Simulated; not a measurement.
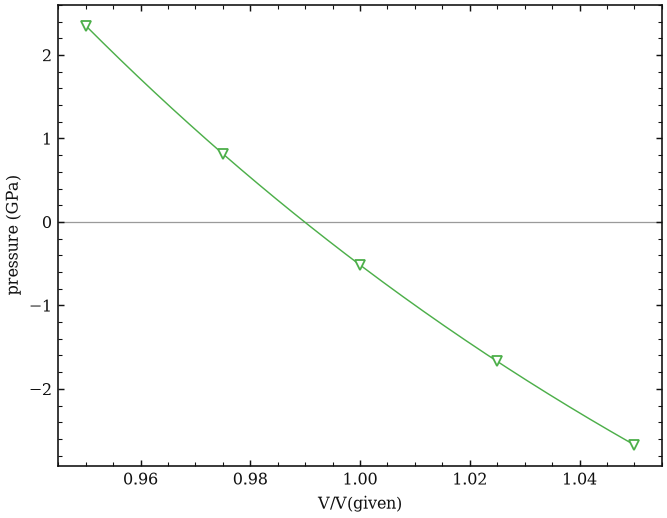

Method: periodic Kohn-Sham DFT of a crystal at fixed atoms, scaled to the stated factor times the given cell; pressure positive in compression. Level: r2SCAN.

- method: all-electron LAPW
- relativity: scalar
- k mesh: 14×14×14
- occupations: Fermi–Dirac
- smearing width: 0.08 eV
- basis error target: 0.5 (meV/atom)
- nucleus: Gaussian

Starting cell:
```xyz
1
Lattice="-1.8947 1.8947 1.8947 1.8947 -1.8947 1.8947 1.8947 1.8947 -1.8947" Properties=species:S:1:pos:R:3 pbc="T T T"
Sn    0.0000    0.0000    0.0000
```

Caption: Pressure against V/V(given) for Sn, space group Im-3m (No. 229).

V(given) is 27.20 Å³/atom.

The pressure falls from 2.352 GPa at V/V(given) 0.950 to −2.672 GPa at 1.050, and changes sign near 0.990. The volume at zero pressure from a fit of the pressures is 26.9 Å³/atom. The bulk modulus from that fit is 52.2 GPa.

Cost: 5 timed runs behind this took 10 to 14 s of wall time each (median 10 s), on one thread (processor not recorded). The program was a development build.
